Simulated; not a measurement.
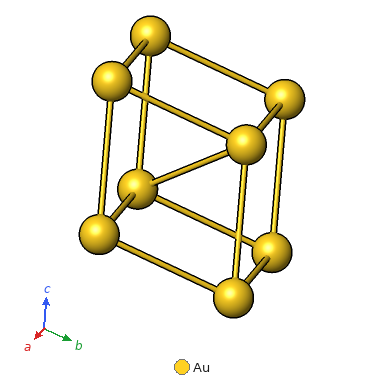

System: Au, space group Im-3m (No. 229). The picture shows the cell.

The given structure:
```yaml
crystal:
  lattice:
    - [-1.62174, 1.62174, 1.62174]
    - [1.62174, -1.62174, 1.62174]
    - [1.62174, 1.62174, -1.62174]
  atoms:
    - { symbol: Au, position: [0.00000, 0.00000, 0.00000] }
```

One of the inputs:
```
crystal:
  lattice:
    - [-1.6217387768, 1.6217387768, 1.6217387768]
    - [1.6217387768, -1.6217387768, 1.6217387768]
    - [1.6217387768, 1.6217387768, -1.6217387768]
  atoms:
    - { symbol: Au, position: [0.0, 0.0, 0.0] }
basis:
  ecutwfc: 420
kpoints:
  mp_grid: { grid: [20, 20, 20] }
hamiltonian:
  xc: pbesol
scf:
  occupations: { method: fermi_dirac, width: 0.15 }
output:
  eigenvalues: true
phonons:
  method: dfpt
  eigenvectors: true
  qmesh: [2, 2, 2]
  temperatures: { t_max: 1000, t_step: 100 }
  qpath:
    path:
      - [[0.0, 0.0, 0.0], [0.5, -0.5, 0.5], [0.0, 0.0, 0.5], [0.0, 0.0, 0.0], [0.25, 0.25, 0.25], [0.5, -0.5, 0.5]]
      - [[0.25, 0.25, 0.25], [0.0, 0.0, 0.5]]
    npoints: 8
```

Launched with:
```bash
dft run input.yaml --threads 1 --pin off --max-ram 3072MiB --backend cpu --events-out ev --progress --plain --runs-dir out
```

Computed with an electronic-structure code: mode Grüneisen parameters, minus d ln(frequency) over d ln(volume), from cells at 0.98 and 1.02 times the rest volume with shape and atoms relaxed, modes matched by rank; plane waves with PAW datasets, Γ-centred k mesh. Level: PBEsol, no spin polarisation.

wave cutoff 420 eV; k mesh 20×20×20; occupations Fermi–Dirac; smearing width 0.15 eV; phonon method linear response; q mesh 2×2×2.

Describe the result: the mode Grüneisen parameters against frequency.

They run from 2.79 to 17.33; none is negative, so every mode shown stiffens under compression.

| at | frequency (cm⁻¹) | γ |
| --- | --- | --- |
| (0 0 −0.5) | 9.7 | 17.33 |
| (0 0 −0.5) | 92.4 | 2.79 |
| (0 0 −0.5) | 153.6 | 2.89 |
| (−0.5 −0.5 −0.5) | 138.8 | 2.80 |
| (−0.5 −0.5 −0.5) | 138.8 | 2.80 |
| (−0.5 −0.5 −0.5) | 138.8 | 2.80 |

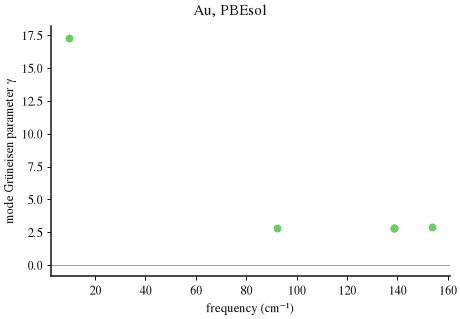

Note: levels loosely converged; metal sensitive to the k mesh.

Wall time of the runs: PBEsol single point (2 runs), 1 to 1.1 s each; PBEsol cell relaxation, 4.7 s; PBEsol phonon run (3 runs), 34 to 37 s each. They ran on one thread of AMD EPYC 9R45 (Zen 5). The times give a sense of scale, and aren't a controlled comparison. The hosts were shared, so the times are rough. The program was a development build.
